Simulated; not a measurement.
A series of calculations on SnO2

## 1. Relaxation

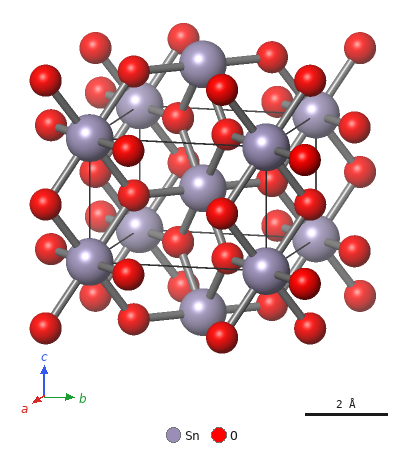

This is the input geometry for a relaxation of a crystal of SnO2 (set up in Pnnm). Style: ball-and-stick. Shown: the cell of the calculation, slightly off an axis.

Case: relaxed at 40 GPa.

Method: DFT LDA, scalar-relativistic, plane waves, PAW.

Input
```yaml
crystal:
  lattice:
    - [4.4763954758, 0.0, 0.0]
    - [0.0, 4.4758435375, 0.0]
    - [0.0, 0.0, 3.0768705069]
  atoms:
    - { symbol: Sn, position: [0.5, 0.5, 0.5] }
    - { symbol: Sn, position: [0.0, 0.0, 0.0] }
    - { symbol: O, position: [0.3054622125, 0.3052657371, 0.0] }
    - { symbol: O, position: [0.8054622125, 0.1947342629, 0.5] }
    - { symbol: O, position: [0.1945377875, 0.8052657371, 0.5] }
    - { symbol: O, position: [0.6945377875, 0.6947342629, 0.0] }
basis:
  ecutwfc: 420
kpoints:
  mp_grid: { grid: [6, 6, 10] }
hamiltonian:
  xc: lda
scf:
  occupations: { method: gaussian, width: 0.02 }
output:
  forces: true
  stress: true
  eigenvalues: true
relax:
  adjacent_minimum: "off"
  f_tol: 0.008
  max_steps: 50
  cell: { stress_tol: 0.08, p_target: 40.0 }
```

Launched with:
```bash
dft run input.yaml --threads 1 --pin off --max-ram 2560MiB --backend cpu --events-out ev --progress --plain --runs-dir out
```

> Predict the outcome.

Over 13 accepted moves (15 points after the start) the energy rises by 21.3 meV per atom. With the target pressure of 40 GPa, the enthalpy E + pV changes by −30.6 meV per atom. The largest force component goes from 0.13 to 0.00048 eV/Å. The pressure goes from 42.35 to 40.01 GPa. The SCF was repeated twice at an unchanged geometry on a basis and grid sized afresh for the cell, which shifted the energy by 1.5 meV per atom at most. The largest moves relative to the cell, 0.33 Å, are those of O3, O4, O5 and O6. O6 goes along [−1 1 0]. Sn stays in place. The drawn cell changes as follows: a 4.476 → 4.459 Å (−0.4 %), b 4.476 → 4.402 Å (−1.7 %), c unchanged at 3.077 Å; the volume changes by −2.0 %. Among the contacts that change: Sn1–O4 1.933 → 1.950 Å, Sn1–O3 1.971 → 1.984 Å. Bond angles that change, for instance: Sn1–O3–Sn2 128.7° → 125.0°, O3–Sn1–O5 90.0° → 93.0°, O3–Sn1–O4 90.0° → 87.0°. The space group (tolerance 0.01 Å) goes from P4_2/mnm (No. 136) to Pnnm (No. 58).

Step by step:

```json
{"step": "0", "E − E(0), meV/atom": "0.00", "largest force component, eV/Å": "0.1270", "pressure, GPa": "42.35", "volume, Å³/atom": "10.275", "note": ""}
{"step": "1", "E − E(0), meV/atom": "-14.82", "largest force component, eV/Å": "0.0758", "pressure, GPa": "39.73", "volume, Å³/atom": "10.330", "note": ""}
{"step": "2", "E − E(0), meV/atom": "-12.47", "largest force component, eV/Å": "0.0153", "pressure, GPa": "39.96", "volume, Å³/atom": "10.319", "note": ""}
{"step": "3", "E − E(0), meV/atom": "-12.24", "largest force component, eV/Å": "0.0034", "pressure, GPa": "39.99", "volume, Å³/atom": "10.318", "note": ""}
{"step": "4", "E − E(0), meV/atom": "-12.04", "largest force component, eV/Å": "0.0073", "pressure, GPa": "40.01", "volume, Å³/atom": "10.318", "note": ""}
{"step": "5", "E − E(0), meV/atom": "-12.02", "largest force component, eV/Å": "0.0127", "pressure, GPa": "40.01", "volume, Å³/atom": "10.317", "note": ""}
{"step": "6", "E − E(0), meV/atom": "-12.12", "largest force component, eV/Å": "0.0193", "pressure, GPa": "39.99", "volume, Å³/atom": "10.318", "note": ""}
{"step": "7", "E − E(0), meV/atom": "-10.58", "largest force component, eV/Å": "0.0681", "pressure, GPa": "40.20", "volume, Å³/atom": "10.309", "note": ""}
{"step": "8", "E − E(0), meV/atom": "-7.02", "largest force component, eV/Å": "0.1829", "pressure, GPa": "40.51", "volume, Å³/atom": "10.275", "note": ""}
{"step": "9", "E − E(0), meV/atom": "-11.52", "largest force component, eV/Å": "0.1769", "pressure, GPa": "38.67", "volume, Å³/atom": "10.237", "note": ""}
{"step": "10", "E − E(0), meV/atom": "21.00", "largest force component, eV/Å": "0.0304", "pressure, GPa": "40.20", "volume, Å³/atom": "10.062", "note": ""}
{"step": "11", "E − E(0), meV/atom": "18.72", "largest force component, eV/Å": "0.0012", "pressure, GPa": "40.06", "volume, Å³/atom": "10.071", "note": ""}
{"step": "12", "E − E(0), meV/atom": "18.59", "largest force component, eV/Å": "0.0005", "pressure, GPa": "40.00", "volume, Å³/atom": "10.072", "note": ""}
{"step": "13", "E − E(0), meV/atom": "20.11", "largest force component, eV/Å": "0.0007", "pressure, GPa": "39.82", "volume, Å³/atom": "10.072", "note": "same geometry, new basis"}
{"step": "14", "E − E(0), meV/atom": "21.27", "largest force component, eV/Å": "0.0005", "pressure, GPa": "40.01", "volume, Å³/atom": "10.067", "note": ""}
{"step": "15", "E − E(0), meV/atom": "21.31", "largest force component, eV/Å": "0.0005", "pressure, GPa": "40.01", "volume, Å³/atom": "10.067", "note": "same geometry, new basis"}
```

After the run, drawn alike:

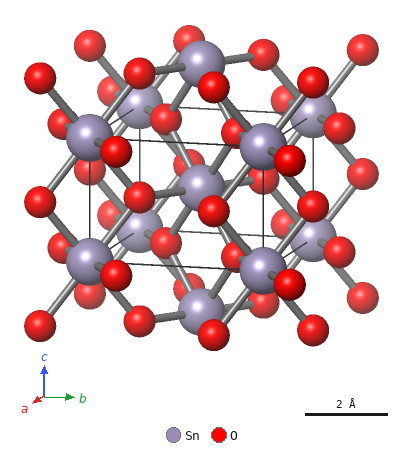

## 2. Relaxation

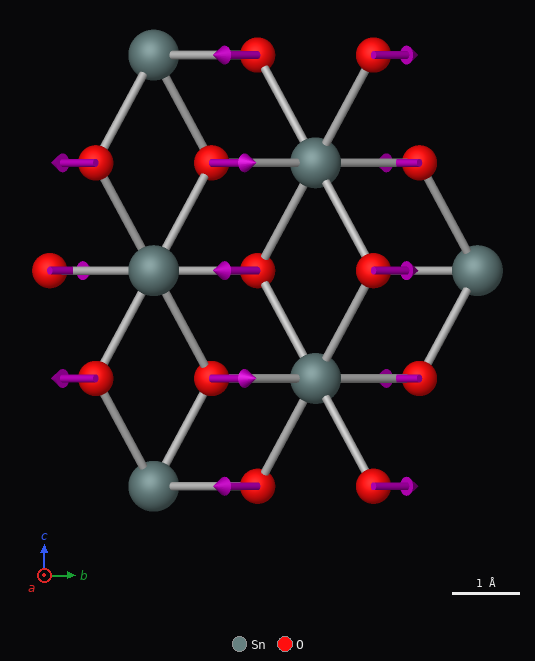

A relaxation of crystalline SnO$_{2}$ (set up in Pnnm) (coarse preliminary run). The starting structure is drawn; purple arrows show the displacements (the part carried along by the change of the cell is left out), 10 times their true length.

A ball-and-stick model of the atoms within 4.2 Å of the atom that moves most (axes of the cell of the calculation), seen along the a axis.

Computed with an electronic-structure code, DFT LDA, scalar-relativistic, plane waves, PAW. Set-up: plane-wave cutoff 420 eV; k-point mesh 4 × 4 × 6; occupations gaussian; smearing width 0.1 eV; no spin polarisation; cell and atoms relaxed; force threshold 0.05 eV/Å; at most 80 steps.

What happened in the run?

The largest moves relative to the cell, 0.093 Å, are those of O atoms. Sn stays in place. The volume changes by −5.6 %, with a 4.788 → 4.723 Å (−1.4 %), b 4.867 → 4.731 Å (−2.8 %), c 3.241 → 3.191 Å (−1.5 %). Some distances before and after: O–Sn 2.096 → 2.046 Å. The space group (tolerance 0.01 Å) goes from Pnnm (No. 58) to P4_2/mnm (No. 136). Over 4 accepted moves (5 points after the start) the energy falls by 29.4 meV per atom. Largest force component: 0.17 eV/Å at the start, 0.0016 eV/Å at the end. The pressure goes from −11.22 to −0.44 GPa. At 1 point the geometry stayed and the basis and grid were re-selected for the new cell (energy shift of 3.8 meV per atom at most each time). The run took 32 s on 1 thread of Intel(R) Xeon(R) Platinum 8375C CPU @ 2.90GHz (Ice Lake), on a shared host, peak memory 0.43 GiB.

## 3. A change

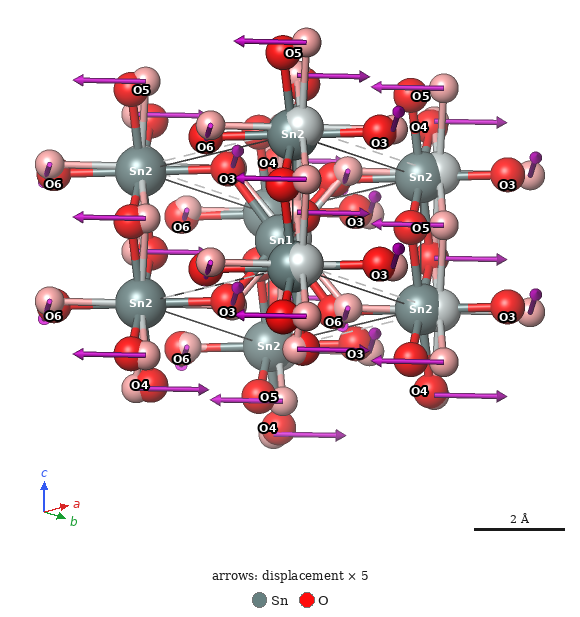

Solid SnO₂, drawn pale, and a changed version of it, drawn solid. The purple arrows show how the atoms are displaced (without the part that the change of the cell carries along), magnified 5 times. Style: ball-and-stick. Shown: the cell of the calculation, from a free direction.

Computed with DFT LDA, scalar-relativistic, plane waves, PAW. Settings: plane-wave cutoff 420 eV; occupations gaussian; smearing width 0.02 eV; no spin polarisation. The k-mesh is chosen for each cell (6×6×8, 6×6×10).

> Describe the change and its computed effect.

The crystal is put under a hydrostatic pressure of 40 GPa. Cell and atoms are relaxed at that pressure. The energy rises by 202 meV per atom. (The two runs use different k-meshes.) Pressure: 0.0 GPa before, 40.0 GPa after. The drawn cell changes as follows: a 4.721 → 4.459 Å (−5.6 %), b 4.724 → 4.402 Å (−6.8 %), c 3.190 → 3.077 Å (−3.5 %); the volume changes by −15.1 %. The largest moves relative to the cell, 0.33 Å, are those of O3, O4, O5 and O6. O5 goes along [−1 −1 0]. Sn stays in place. Some distances before and after: O–Sn 2.051 → 1.950 to 1.984 Å. The space group (tolerance 0.01 Å) goes from P4_2/mnm (No. 136) to Pnnm (No. 58).

## 4. Series

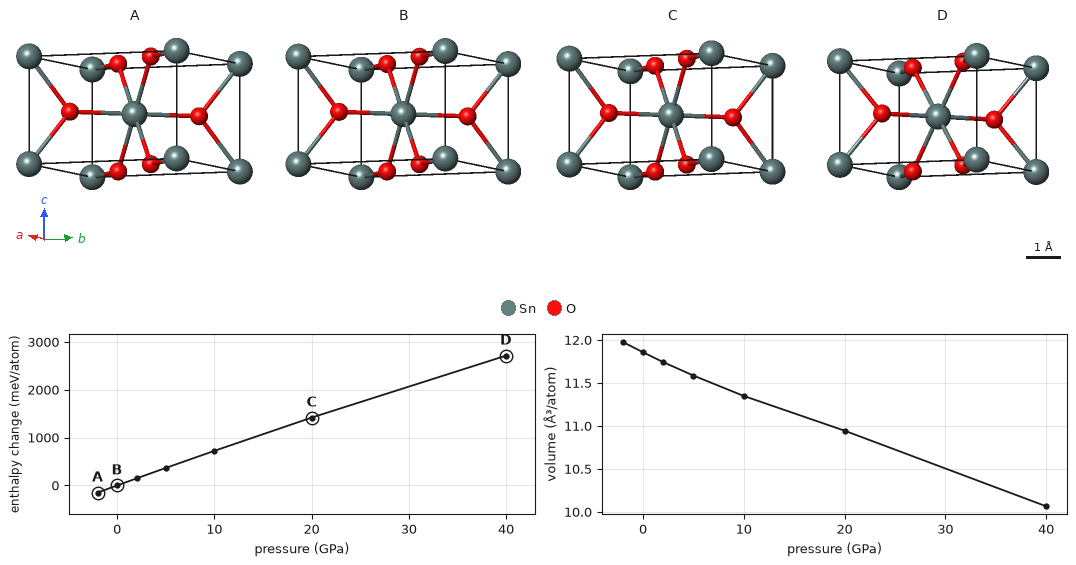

Members of a series of calculations on a crystal of SnO$_{2}$ (set up in Pnnm), marked on the first curve. Style: ball-and-stick. Shown: the cell of the calculation, from a free direction.

Method: DFT LDA, scalar-relativistic, plane waves, PAW. (plane-wave cutoff 420 eV; occupations gaussian; smearing width 0.02 eV; no spin polarisation) The k-mesh is chosen for each cell (6×6×8, 6×6×10).

> How does the crystal respond to pressure?

The structure is relaxed at several pressures. A (pressure −2.0 GPa): enthalpy change −149 meV/atom, volume 11.98 Å³ per atom. B (pressure 0.0 GPa): enthalpy change 0.0 meV/atom, volume 11.86 Å³ per atom. C (pressure 20.0 GPa): enthalpy change 1419 meV/atom, volume 10.95 Å³ per atom. D (pressure 40.0 GPa): enthalpy change 2715 meV/atom, volume 10.07 Å³ per atom. The rest compares A with D. The volume changes by −16.0 %, with a 4.742 → 4.459 Å (−6.0 %), b 4.743 → 4.402 Å (−7.2 %), c 3.195 → 3.077 Å (−3.7 %). Some distances before and after: O–Sn 2.058 → 1.950 to 1.984 Å.
